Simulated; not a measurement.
The coordinates of a crystal:

```cif
data_structure
_symmetry_space_group_name_H-M 'P 1'
_symmetry_Int_Tables_number 1
_cell_length_a 3.3144
_cell_length_b 3.3144
_cell_length_c 29.8001
_cell_angle_alpha 90.000
_cell_angle_beta 90.000
_cell_angle_gamma 120.000
_cell_volume 283.51
loop_
_atom_site_label
_atom_site_type_symbol
_atom_site_fract_x
_atom_site_fract_y
_atom_site_fract_z
_atom_site_occupancy
W1 W 0.66667 0.33333 0.50000 1
W2 W 0.40048 0.71582 0.26994 1
W3 W 0.26619 0.61751 0.73006 1
Se1 Se 0.33295 0.66638 0.55577 1
Se2 Se 0.73358 0.38232 0.32572 1
Se3 Se 0.59936 0.28406 0.78580 1
Se4 Se 0.33372 0.66695 0.44423 1
Se5 Se 0.73397 0.38260 0.21420 1
Se6 Se 0.59975 0.28435 0.67428 1
```

Question: Describe what this structure looks like.

Answer: It has the composition WSe2. Counting shared atoms by their share gives 3 W, 6 Se, or 9 atoms. The polyhedra are WSe6 trigonal prisms; they share edges. W is linked to six Se in a trigonal prismatic arrangement at 2.53 Å. Each Se atom is coordinated by three W in a trigonal pyramidal arrangement at 2.53 Å. Some metal-metal contacts may not be counted. The contacts within bonding distance build WSe2 layers parallel to (001).

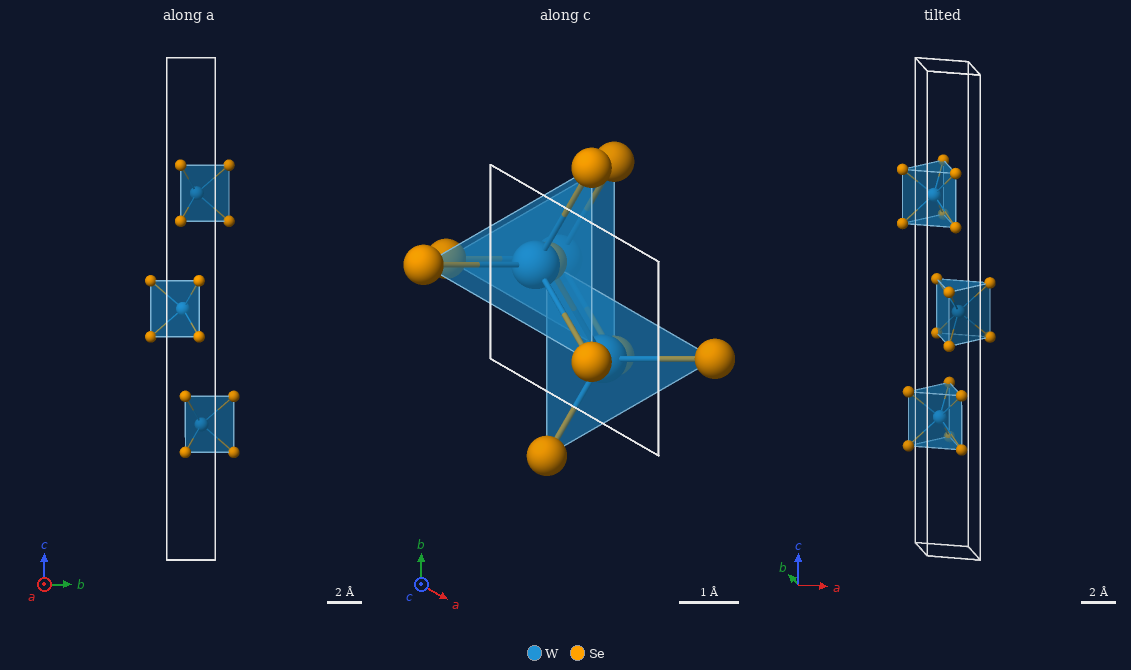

Polyhedral drawing of the structure, looking along the a axis, along the c axis and slightly off an axis. Thin lines show the simulation cell, with boundary atoms drawn in all their periodic places. Some atoms of the next cells are drawn as well. Colours: tungsten blue, selenium orange.

It goes back to a structure listed in the Materials Project. The cell was then strained or its atoms displaced on purpose. A calculation with the program used it as input.

The r2SCAN single point behind this (9 atoms in its input) took 86 s (wall time) on 2 threads of virtual AMD Turin (Zen 5), with a peak memory of 2 GiB. The command was `dft run input.yaml --threads 2 --pin off --max-ram 5120MiB --backend cpu --events-out ev --progress --plain --runs-dir out`. The host was shared, and the program was a development build.
